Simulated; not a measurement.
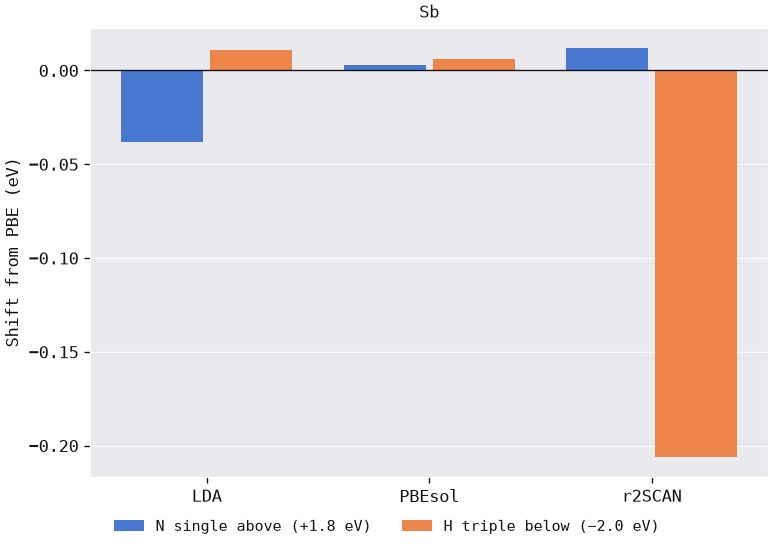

Levels near the Fermi level of bcc Sb, space group Im-3m, 1 atom in the primitive cell (cubic a = 3.743 Å), a metal, by four methods on one cell, as shifts from PBE. Each level is counted from the Fermi level of its run and named by k point, degeneracy (spin aside) and side; the legend gives its PBE energy.

**Which method departs most from PBE, and how?**

r2SCAN: it moves N single above by +0.01 eV and H triple below by −0.21 eV. At these levels the other methods stay within 0.04 eV of PBE.

```csv
method,N single above (eV),H triple below (eV)
LDA,1.72,−2.03
PBE,1.76,−2.04
PBEsol,1.76,−2.04
r2SCAN,1.77,−2.25
```

Settings. LDA: all-electron LAPW, 10×10×10 k mesh, Fermi-Dirac smearing of 0.05 eV. PBE: all-electron LAPW, 10×10×10 k mesh, Fermi-Dirac smearing of 0.05 eV. PBEsol: all-electron LAPW, 10×10×10 k mesh, Fermi-Dirac smearing of 0.05 eV. r2SCAN: all-electron LAPW, 10×10×10 k mesh, Fermi-Dirac smearing of 0.05 eV. No run carries moments or holds spin-orbit coupling.

Spin-orbit coupling is left out, which matters for Sb. This isn't the form of Sb at room conditions, which is rhombohedral. The Fermi levels are those of this mesh and smearing.

Wall time of the runs: LDA single point, 1.2 s; PBEsol single point, 3.1 s; r2SCAN band structure, 5.4 s; PBE single point, 5.5 s. They ran on one thread of various AMD EPYC and Arm Neoverse processors. Each time covers all that its run computed. The hosts were shared, so the times are rough. The program was a development build.
